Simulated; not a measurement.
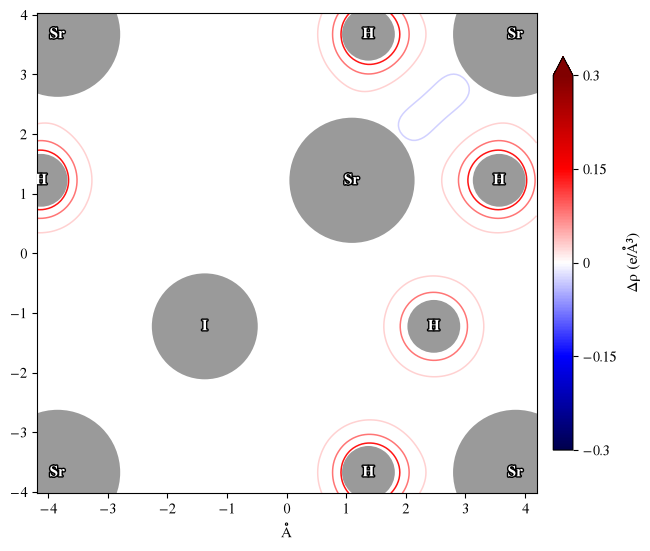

Figure 1: Sr₂H₃I. Deformation density (self-consistent density less superposed neutral spherical atoms): a map on the (110) plane of the conventional cell, with grey discs over the atomic cores. Cores are masked to 1.0 Å (Sr), 0.4 Å (H) and 0.9 Å (I).

Space group P-3m1. The cell comes from a database of computed structures, not from a measurement.

Theory: DFT PBE, scalar-relativistic, plane waves, PAW.

In a PAW calculation such maps are meaningful between the atoms, not at the nuclei.

Q: What does the deformation density say about the bonding?

A: H–Sr (2.47 Å): Δρ is +0.005 e/Å³ at the midpoint (close to a masked core, so read it with care).
I–Sr (3.48 Å): Δρ is about zero at the midpoint, so little or no bond charge builds up halfway.
Over the whole cell, outside the masked cores, the largest gain lies at the edge of the masked core of H, and the largest loss, 0.03 e/Å³, lies 1.6 Å from a strontium nucleus and 1.7 Å from a hydrogen one.
The rearranged charge, half the integral of |Δρ|, is about 0.17 e an atom.
Bader charges: Sr +1.45, H −0.71 and I −0.77 e.

The run took 28 s on 2 threads of Arm Neoverse N1, on a shared host, peak memory 0.42 GiB.
